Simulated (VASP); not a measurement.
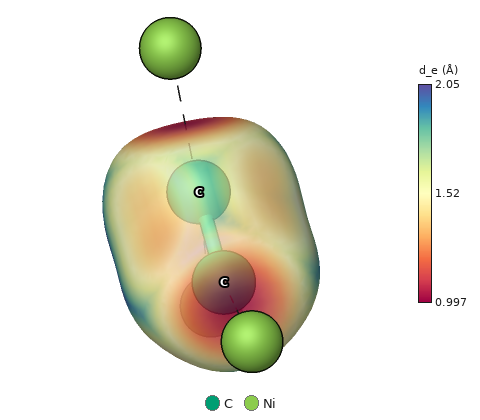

Hirshfeld surface computed for one C2 unit (covalently bonded non-metal atoms) in LuNiC2 (Amm2), coloured by d_e. Dashed lines lead to the closest neighbours outside.

The surface is where the fragment's share of the procrystal density (the sum of the densities of spherically averaged neutral Hartree-Fock atoms) equals one half. d_i and d_e are the distances from the surface to the nearest nucleus inside and outside. From Rb on the atoms have core potentials, so only their outer electrons count.

The cell is taken from a cell listed in the Materials Project, as set up for an electronic-structure calculation.

```
CELL_PARAMETERS angstrom
3.44770 0.00000 0.00000
0.00000 4.45673 0.00000
0.00000 0.00000 5.91400
ATOMIC_POSITIONS crystal
Lu 0.00000 0.50000 0.49823
Ni 0.50000 0.50000 0.88891
C 0.50000 0.34586 0.19893
C 0.50000 0.65414 0.19893
Lu 0.00000 0.00000 0.99823
Ni 0.50000 0.00000 0.38891
C 0.50000 0.84586 0.69893
C 0.50000 0.15414 0.69893
```

> What is the shortest distance from the fragment to an atom outside it?

C–Ni, 1.91 Å.

> How is the surface shared among contacts (nearest atom inside ··· nearest atom outside)?

C···Ni 54 %, C···Lu 46 %. The surface faces 9 neighbours with more than 2 % of its area each: 6 Lu + 3 Ni.

> Give the size and shape of the surface.

It encloses about 11.7 Å³, has an area of about 26 Å² and a globularity of 0.95 (1 for a sphere).

The PBE single point behind this (4 atoms in its input) took 2.7 min (wall time) on one MPI rank of Intel Xeon 6975P-C (Granite Rapids). Launch command: `mpirun -np 1 vasp_std > vasp.out`. The host was shared, so the time is rough.
